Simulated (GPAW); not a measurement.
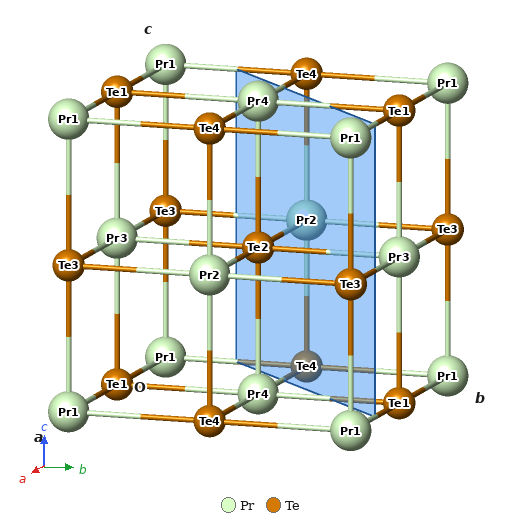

Crystal: PrTe, an entry of the Crystallography Open Database, as set up for an electronic-structure calculation. The shaded plane is a symmetry element of the crystal. All values are computed from the atomic coordinates in the standard setting (tolerance 0.002 Å).

a = 6.317 Å, b = 6.317 Å, c = 6.317 Å, α = 90.00°, β = 90.00°, γ = 90.00°.

```csv
atom,x,y,z
Pr1,0.0000,0.0000,0.0000
Te1,0.5000,0.0000,0.0000
Pr2,0.0000,0.5000,0.5000
Te2,0.5000,0.5000,0.5000
Pr3,0.5000,0.0000,0.5000
Te3,0.0000,0.0000,0.5000
Pr4,0.5000,0.5000,0.0000
Te4,0.0000,0.5000,0.0000
```

Question: Is it a mirror or a glide plane, and what is the operation?

Answer: It is a glide plane with glide vector (1/4, 1/4, 1/2), parallel to (1 −1 0), through (3/8, 5/8, 1/2): x, y, z → y, x+1/2, z+1/2.

Question: Onto which atom does it carry each atom (up to whole multiples of a, b and c)?

Answer: Pr1 → Pr2, Te1 → Te3, Pr2 → Pr4, Te2 → Te1, Pr3 → Pr1, Te3 → Te4, Pr4 → Pr3, Te4 → Te2.

Time and hardware: the PBE single point behind this (2 atoms in its input) took 83 s of wall time on one thread of Arm Neoverse V2. The host was shared, so the time is rough.
